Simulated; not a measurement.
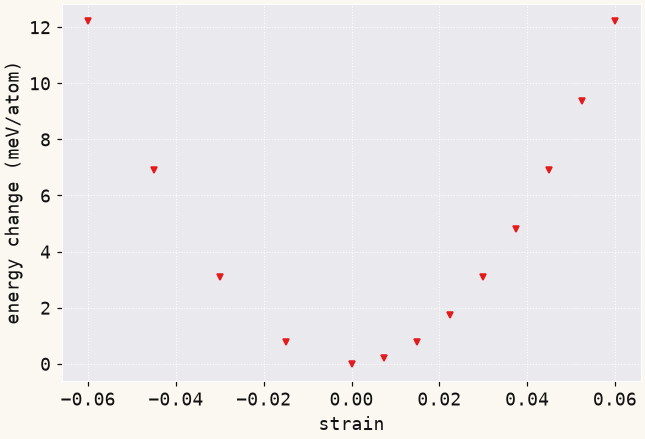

The figure shows the energy change against strain for TaRu, space group Pm-3m (No. 221).

Cell as given: a = 3.187 Å, b = 3.187 Å, c = 3.187 Å, α = 90.00°, β = 90.00°, γ = 90.00°; 2 atoms.

Calculation: homogeneous strain of a crystal along one Voigt pattern with engineering shear, fractional coordinates fixed, by plane-wave density functional theory with PAW datasets, free energies less that of the undisturbed cell; scalar-relativistic. Level: PBEsol, no spin polarisation.

- wave cutoff: 420 eV
- k mesh: 16×16×16
- occupations: Gaussian
- smearing width: 0.15 eV
- k shift: (0, 0, 0) (mesh steps)
- start: as given
- strain pattern: (0, 0, 0, 0, 0, 1) (xx yy zz yz xz xy with engineering shear)

The points at strain −0.045, −0.015, 0.03 and 0.06 follow from computed ones by symmetry.

Tabulate the plotted points.

```json
{"strain": "-0.0600", "energy change (meV/atom)": "12.21"}
{"strain": "-0.0450", "energy change (meV/atom)": "6.90"}
{"strain": "-0.0300", "energy change (meV/atom)": "3.08"}
{"strain": "-0.0150", "energy change (meV/atom)": "0.77"}
{"strain": "0.0000", "energy change (meV/atom)": "0.00"}
{"strain": "0.0075", "energy change (meV/atom)": "0.20"}
{"strain": "0.0150", "energy change (meV/atom)": "0.77"}
{"strain": "0.0225", "energy change (meV/atom)": "1.74"}
{"strain": "0.0300", "energy change (meV/atom)": "3.08"}
{"strain": "0.0375", "energy change (meV/atom)": "4.80"}
{"strain": "0.0450", "energy change (meV/atom)": "6.90"}
{"strain": "0.0525", "energy change (meV/atom)": "9.37"}
{"strain": "0.0600", "energy change (meV/atom)": "12.21"}
```

Note: reference crystal is not relaxed.

Timing: 9 of the runs behind this (PBEsol single point; inputs of 2 atoms) took 6.8 to 26 s of wall time each (median 20 s), on one thread of Arm Neoverse V1. Launch command: `dft run input.yaml --threads 1 --pin off --max-ram 2560MiB --backend cpu --events-out ev --progress --plain --runs-dir out`. The hosts were shared, and the program was a development build.
